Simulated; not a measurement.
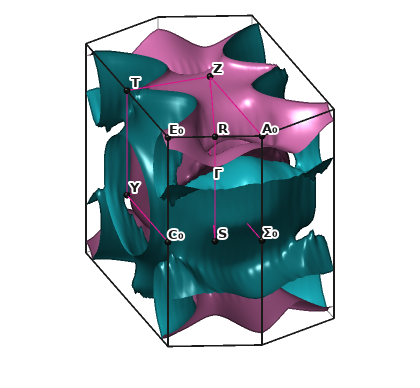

A computed Fermi surface in the first Brillouin zone. Each colour is one band. The brighter face of a sheet looks towards empty states.

Question: Which Bravais lattice has this zone?

Answer: Base-centred orthorhombic.

Question: What do the sheets look like?

Answer: The pink sheet: a multiply connected open sheet, with filled and empty regions both running through the repeated zones in all directions (the band is filled at T and S and empty at Γ, Z and R). The teal sheet: a multiply connected open sheet, with filled and empty regions both running through the repeated zones in all directions (the band is filled at T and S and empty at Γ, Y, Z and R).

The surface was computed for ThCo (space group Cmcm, No. 63); other compounds with the same structure and electron count can look alike.

Method: DFT PBE, scalar-relativistic, plane waves, PAW; levels and slopes on a dense k mesh at the converged density. Started with collinear moments, which vanished: the result is non-magnetic and both spins have the same bands. Mesh 20×20×16, interpolated with the band slopes. Unrelaxed database geometry (largest force 0.4 eV/Å).

Spin-orbit coupling is left out; with Th it can split, shift or remove sheets. A band edge lies within 0.03 eV of the Fermi level, so pockets and density of states there aren't settled. Necks and pockets thinner than about two mesh steps aren't resolved, so separate pockets may in truth be joined.

The run behind this (4 atoms in its input) took 14 min on one thread of Arm Neoverse N1, with a peak memory of 2.5 GiB. Command: `dft run input.yaml --threads 1 --pin off --max-ram 3072MiB --backend cpu --events-out ev --progress --plain --runs-dir out`. The host was shared, so the time is rough. The program was a development build.
